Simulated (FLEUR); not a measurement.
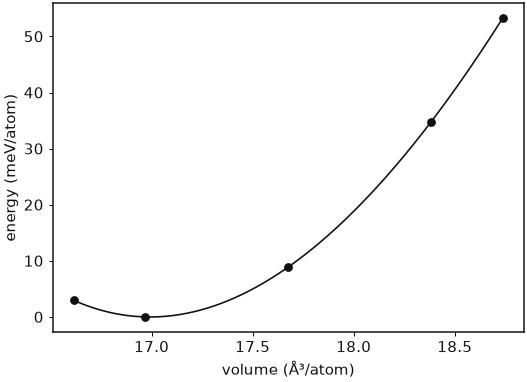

The picture above shows the energy against volume.

How it was computed, with FLEUR MaX-R8.1 (later development tree): all-electron LAPW DFT, no spin polarisation; energies at scaled volumes of the given cell, shape and fractions fixed, counted from the fit's minimum, third-order Birch-Murnaghan fit. Level: SCAN.

Question: For which of these solids was it computed?
A. Ta, Fm-3m (No. 225)
B. TiRh, P4/mmm (No. 123)
C. Ti, Im-3m (No. 229)

Answer: C, Ti: energy from 0.01 meV/atom to 53.23 meV/atom, V0 16.99 Å³/atom, B0 110 GPa. The others give: TiRh, energy from 2.11 meV/atom to 65.25 meV/atom, V0 14.57 Å³/atom, B0 216 GPa; Ta, energy from 0.98 meV/atom to 86.84 meV/atom, V0 18.2 Å³/atom, B0 197 GPa.

For TiRh, limits of the calculation: the atomic fractions, and in a volume scan the shape, are frozen while scaling, which makes layered, chain and framework solids too stiff.
